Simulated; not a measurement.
**LaAl3Cu: densities and their changes**

Space group I4mm. The cell comes from a database of computed structures, not from a measurement.

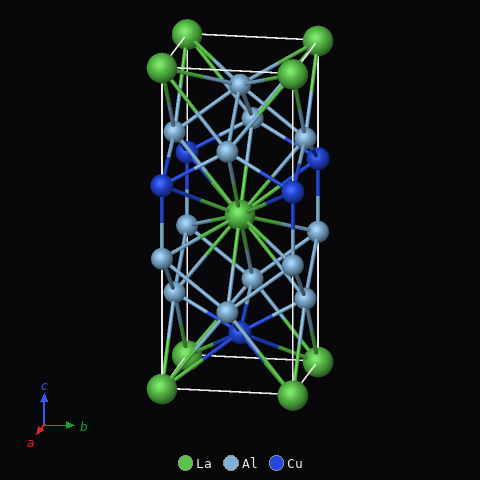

The conventional cell.

Input

```
crystal:
  lattice:
    - [0.0, -4.2798539, 0.0]
    - [4.2798539, 0.0, 0.0]
    - [-2.13992695, 2.13992695, 5.33419121]
  atoms:
    - { symbol: La, position: [0.9971919, 0.9971919, 0.9943838] }
    - { symbol: Al, position: [0.40288863, 0.40288863, 0.80577726] }
    - { symbol: Al, position: [0.24654845, 0.74654845, 0.4930969] }
    - { symbol: Al, position: [0.74654845, 0.24654845, 0.4930969] }
    - { symbol: Cu, position: [0.63082357, 0.63082357, 0.26164714] }
basis:
  ecutwfc: 420
  fft_grid_basis: typed
kpoints:
  mp_grid: { grid: [8, 8, 8] }
hamiltonian:
  xc: pbe
scf:
  occupations: { method: gaussian, width: 0.05 }
output:
  forces: true
  stress: true
  eigenvalues: true
  bader: true
  write_density: true
  volumetric_format: npy
  elf: true
```

Command:

```sh
dft run input.yaml --threads 2 --pin off --max-ram 4096MiB --backend cpu --events-out ev --progress --plain --runs-dir out
```

The picture shows the conventional cell (a = 4.28 Å, b = 4.28 Å, c = 10.67 Å, α = 90.00°, β = 90.00°, γ = 90.00°).

Method: DFT PBE, scalar-relativistic, plane waves, PAW.

Core electrons are frozen (PAW), so the maps are meaningful between the atoms, not at the nuclei.

### 1. Bonding charge

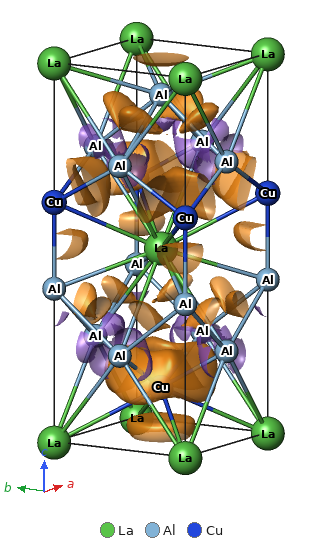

Density of the crystal less the sum of free-atom densities: orange surfaces at +0.03 and purple ones at −0.03 e/Å³, in the conventional cell seen at an oblique angle (the regions close to the nuclei are left out). Cores are masked to 1.0 Å (La), 0.8 Å (Al) and 0.9 Å (Cu).

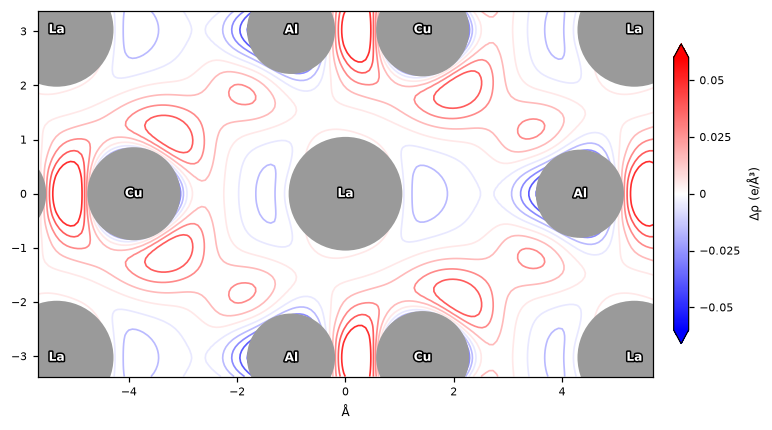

Second picture: a map on the (11̄0) plane of the conventional cell, with grey discs over the atomic cores.

Q: What does the deformation density say about the bonding?

A: Al–Cu (2.43 Å): Δρ is +0.07 e/Å³ at the midpoint.
Al–Al (2.71 Å): Δρ is +0.03 e/Å³ at the midpoint (this contact isn't in the plane drawn).
Al–La (3.19 Å): Δρ is about zero at the midpoint.
Cu–La (3.35 Å): Δρ is +0.010 e/Å³ at the midpoint.
Over the whole cell, outside the masked cores, the largest gain, 0.07 e/Å³, lies 1.2 Å from an aluminium nucleus and 1.2 Å from a copper one, and the largest loss lies at the edge of the masked core of Al.
In all about 0.19 e an atom is rearranged against the free atoms.
Bader charges: La +1.25, Al −0.23 to +0.49 and Cu −2.00 e. Among metals such charges hang on how the charge between the atoms is shared out.

### 2. One group of states

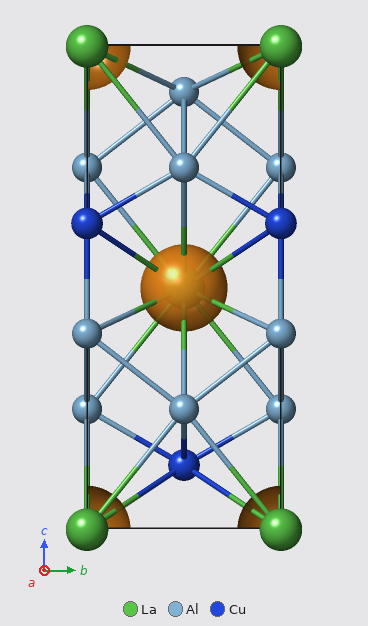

Density of the Kohn–Sham states from −16.25 to −15.84 eV about the Fermi level (a separate group of bands (semicore or deep states)), scaled to one electron a cell: orange surface at 0.1 1/Å³, in the conventional cell seen along the a axis.

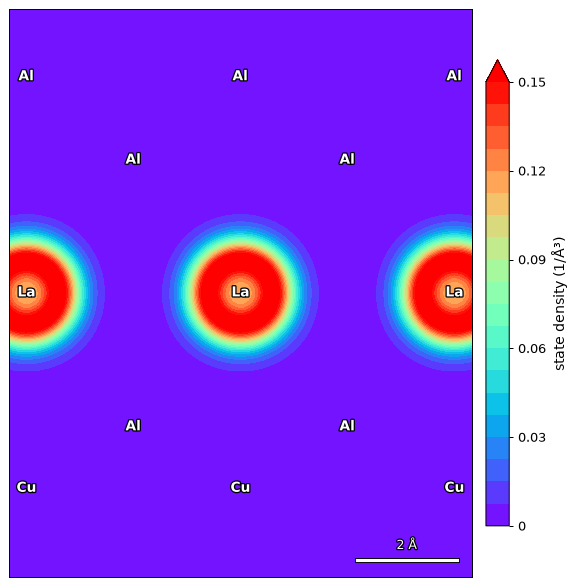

The same field as a map on the (010) plane of the conventional cell.

Q: What is the character of these states?

A: Löwdin projections on the PAW files' atomic orbitals give La 5p (95 %).
In space (atomic cells sized by Bader volumes) the density divides as La about 95 %, Al little and Cu little.
It nearly vanishes midway along the shortest Al–Cu contact.
It nearly vanishes midway along the shortest Al–Al contact.
The group holds 6 electrons when full, in the cell of the calculation (5 atoms).
Little of the density lies between the atoms' surroundings.

### 3. Taking out a sublattice

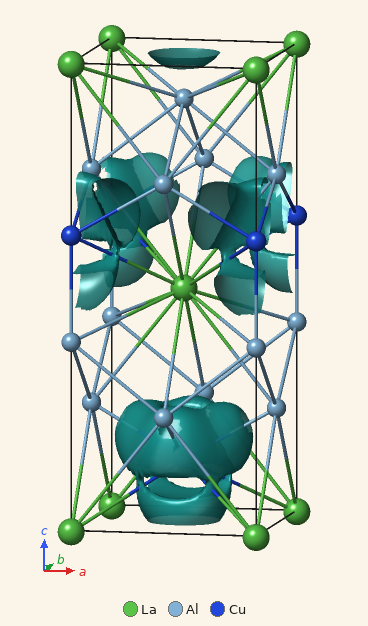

Density of the crystal less the densities of its Cu sublattice and of the rest (La and Al), each computed alone with the atoms in place (the rest without spin, the Cu sublattice with): teal surfaces at +0.03, none at −0.03 e/Å³, in the conventional cell seen slightly off an axis (the regions close to the nuclei are left out). Cores are masked to 1.0 Å (La), 0.8 Å (Al) and 0.9 Å (Cu).

Q: Which way does charge flow, and where does it go?

A: Over the whole cell, outside the masked cores, the largest gain, 0.08 e/Å³, lies 1.2 Å from an aluminium nucleus and 1.2 Å from a copper one, and the largest loss, 0.03 e/Å³, lies 1.0 Å from an aluminium nucleus.
About 0.7 e is rearranged for each Cu atom.
By Bader's partition Cu carries −2.00 e, so it takes electrons from the rest. Among metals such charges hang on how the charge between the atoms is shared out.

Q: How much energy binds the Cu sublattice to the rest, with both frozen?

A: E(crystal) − E(Cu sublattice) − E(rest) is −4.9 eV for each Cu atom (negative: bound). The references are the frozen sublattices, not the elements, so this isn't a formation energy. A moment in a sublattice run without spin would make it less negative.

Run times: 34 s (base cell), 5.9 s (state densities), 17 s (the rest) and 7.7 s (sublattice Cu), on 2 threads of Arm Neoverse V2, on a shared host.
